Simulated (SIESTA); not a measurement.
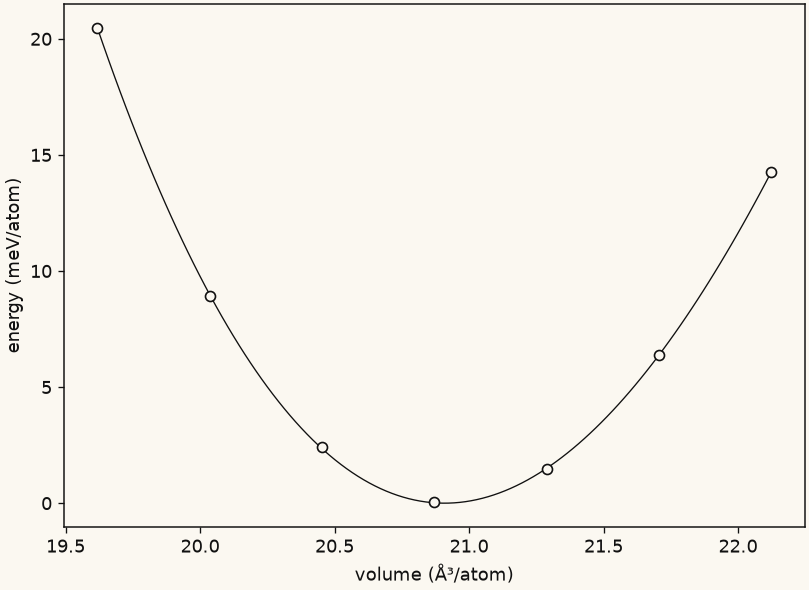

The plot gives the computed energy against volume for CdS, space group Fm-3m (No. 225).

Cell as given: a = 3.894 Å, b = 3.894 Å, c = 3.894 Å, α = 60.00°, β = 60.00°, γ = 60.00°; 2 atoms.

How it was computed, with SIESTA 5.4.2: DFT in numerical atomic orbitals with pseudopotentials, no spin polarisation; energies at scaled volumes of the given cell, shape and fractions fixed, counted from the fit's minimum, third-order Birch-Murnaghan fit. Level: PBE.

k mesh 8×8×8; occupations Fermi–Dirac; smearing width 0.05 eV; potentials PseudoDojo 0.4 standard NC; program settings basis DZP, mesh cutoff 800 Ry.

This calculation gives: equilibrium volume 20.91 Å³/atom and bulk modulus 72.5 GPa.

Now S is replaced by Se on all its sites, which gives CdSe in the same structure. How do these quantities change?

The equilibrium volume rises from 20.91 to 23.94 Å³/atom (+14 %) and the bulk modulus falls from 72.5 to 62.5 GPa (−14 %).

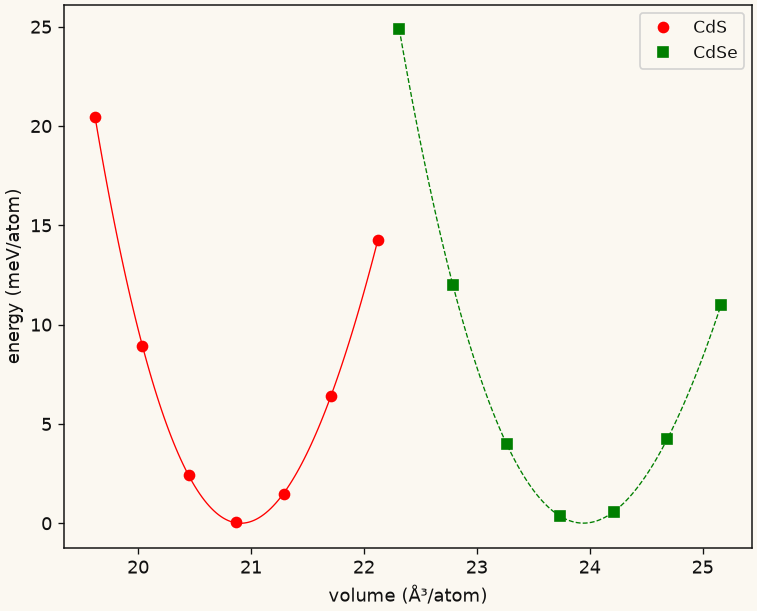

The two results together.

V0 and the bulk modulus come from third-order Birch–Murnaghan fits.

Timing: of two timed runs behind this (PBE equation of state; inputs of 2 atoms), the shorter needed 3 min of wall time and the longer 3.4 min, on one thread of Arm Neoverse V1. The hosts were shared with other jobs, which can slow a run.
